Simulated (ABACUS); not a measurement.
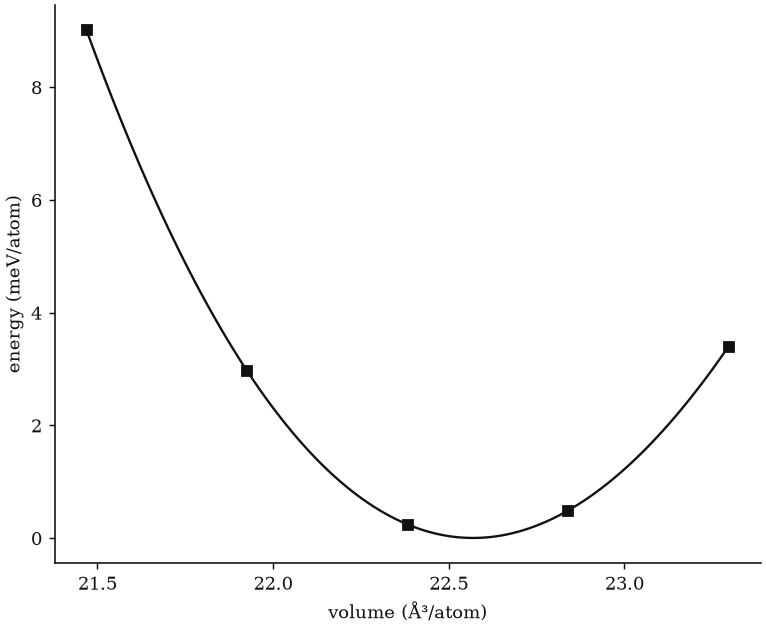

The figure shows the energy against volume.

Computed with ABACUS 3.10.1: DFT in plane waves or numerical atomic orbitals with pseudopotentials, collinear spins; energies at scaled volumes of the given cell, shape and fractions fixed, counted from the fit's minimum, third-order Birch-Murnaghan fit. Level: PBE, collinear spin.

**For which of these solids was it computed?**
A. Ni₃Sn, Fm-3m (No. 225)
B. MnSe, Fm-3m (No. 225)
C. MnCl₂, R-3m (No. 166)

C, MnCl₂: energy from 0.24 meV/atom to 9.01 meV/atom, V0 22.57 Å³/atom, B0 49.2 GPa. The others give: Ni₃Sn, energy from 0.05 meV/atom to 35.37 meV/atom, V0 13.13 Å³/atom, B0 162 GPa; MnSe, energy from 0.01 meV/atom to 22.82 meV/atom, V0 20.01 Å³/atom, B0 63.1 GPa.

For MnCl₂, limits of the calculation: shape and atomic fractions are frozen while scaling, which makes layered, chain and framework solids too stiff.

For MnSe, limits of the calculation: home made orbitals.

Cost: 18 of the runs behind this (PBE equation of state; inputs of 2 to 4 atoms) took 12 s to 25 min of wall time each (median 64 s), on 4 MPI ranks of AMD EPYC 9R14 (Zen 4) or Intel Xeon Platinum 8488C (Sapphire Rapids). The hosts were shared, so the times are rough.
